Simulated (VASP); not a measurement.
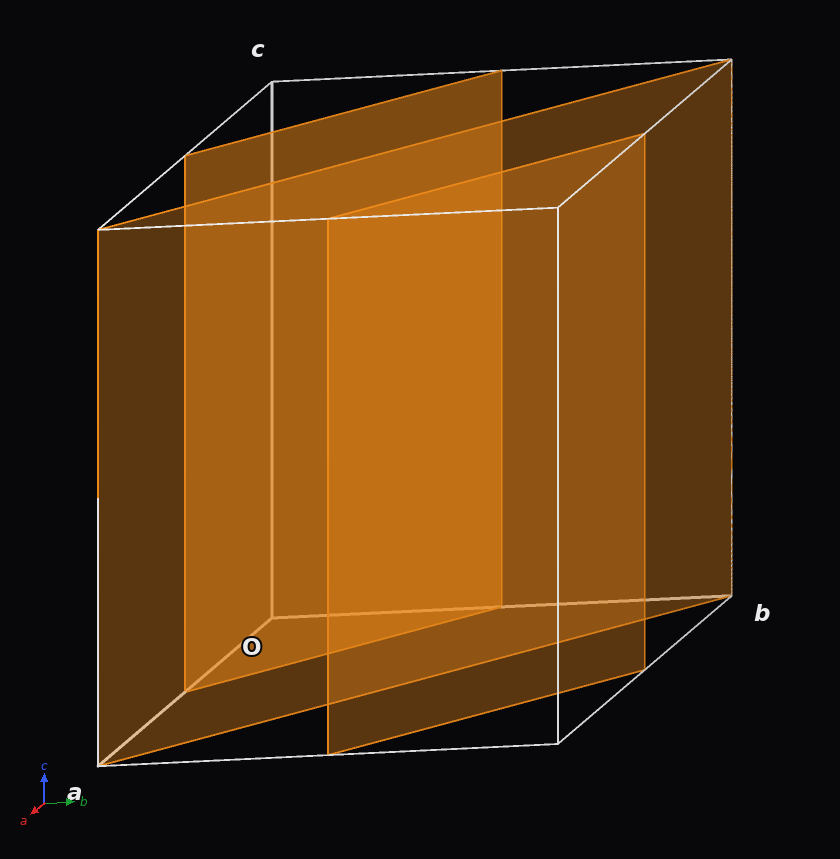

For BaTiO3, an entry of the Crystallography Open Database, as set up for an electronic-structure calculation: every member of one family of equally spaced planes, hx + ky + lz = a whole number, that cuts the unit cell is shaded (one member passes through the origin O, touching the cell only at an edge or corner). Geometry calculated from the standardised cell; symmetry tolerance 0.002 Å.

a = 5.655 Å, b = 5.655 Å, c = 6.955 Å, α = 90.00°, β = 90.00°, γ = 120.00°.

Question: Index the planes.

Answer: (2 2 0), in four indices (2 2 −4 0); the opposite sign names the same planes. The member next to the origin meets the axes a at 1/2, b at 1/2, c never.

Question: What is the spacing?

Answer: d = 1.414 Å.

Cost: the PBEsol single point behind this (5 atoms in its input) needed 68 s on 2 MPI ranks of Intel Xeon Platinum 8375C (Ice Lake). Launch command: `mpirun -np 2 vasp_std > vasp.out`. The host was shared, so the time is rough.
